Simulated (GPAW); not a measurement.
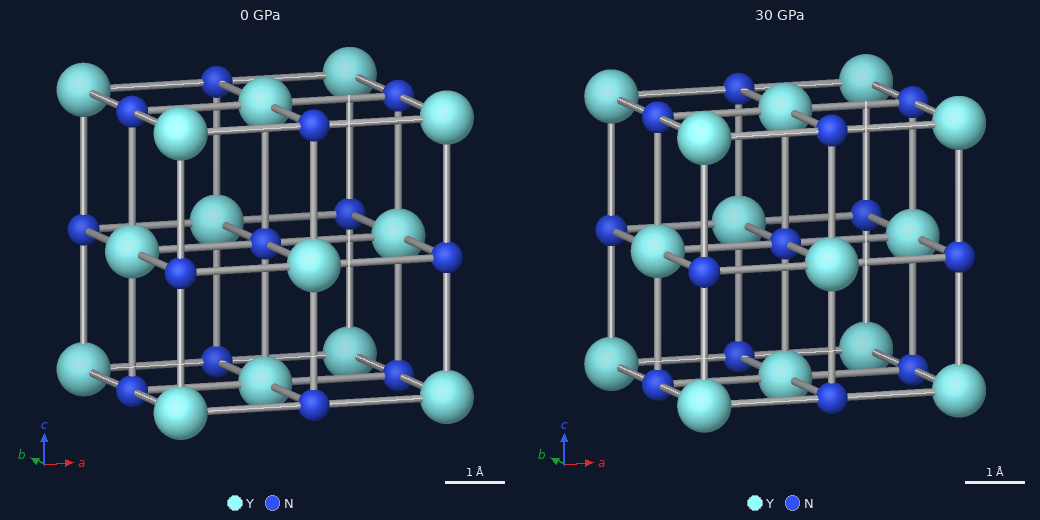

YN, rock salt (NaCl type), space group Fm-3m (No. 225), relaxed (cell and atoms) under a series of hydrostatic pressures; the conventional cell is drawn at the lowest and the highest, to one scale (sticks follow a distance rule). The start was a structure as deposited in the Crystallography Open Database.

Alike in all runs: GPAW 26.7.0; functional PBEsol; potentials PAW data sets generated in the run's folder for this functional; cutoff 800 eV; k mesh 9 × 9 × 9 on the run's cell of 2 atoms; occupations fermi-dirac, width 0.05 eV; no spin polarisation; no spin-orbit coupling.

| pressure (GPa) | volume (Å³/atom) | a (Å) |
| --- | --- | --- |
| 0.0 | 14.218 | 4.845 |
| 2.1 | 14.052 | 4.826 |
| 5.0 | 13.840 | 4.802 |
| 10.0 | ? | ? |
| 19.9 | 12.940 | 4.695 |
| 29.8 | 12.474 | 4.638 |

Question: What equation of state do the given rows imply, and what volume does it predict for the missing row?

Answer: The fit gives V0 = 14.22 Å³/atom, B0 = 174 GPa and B0′ = 4.1, which puts the volume at 10.0 GPa at 13.51 Å³/atom. The run gave volume 13.505 Å³/atom; a 4.763 Å.

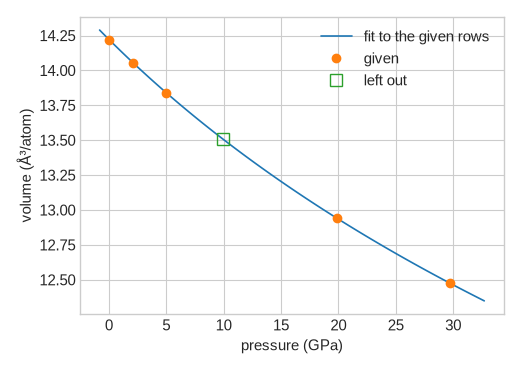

Volume against pressure, with the fit. The structure was kept in its own symmetry, so a change to another phase within this range wouldn't be seen. The gaps aren't listed, since this mesh can miss the band edges.

Caveat: later steps reuse the first step's grids.

Run times: 6 timed runs behind this (PBEsol cell relaxation; inputs of 2 atoms) took 61 to 81 s of wall time each (median 81 s), on one thread of Arm Neoverse V1. The hosts were shared with other jobs, which can slow a run.
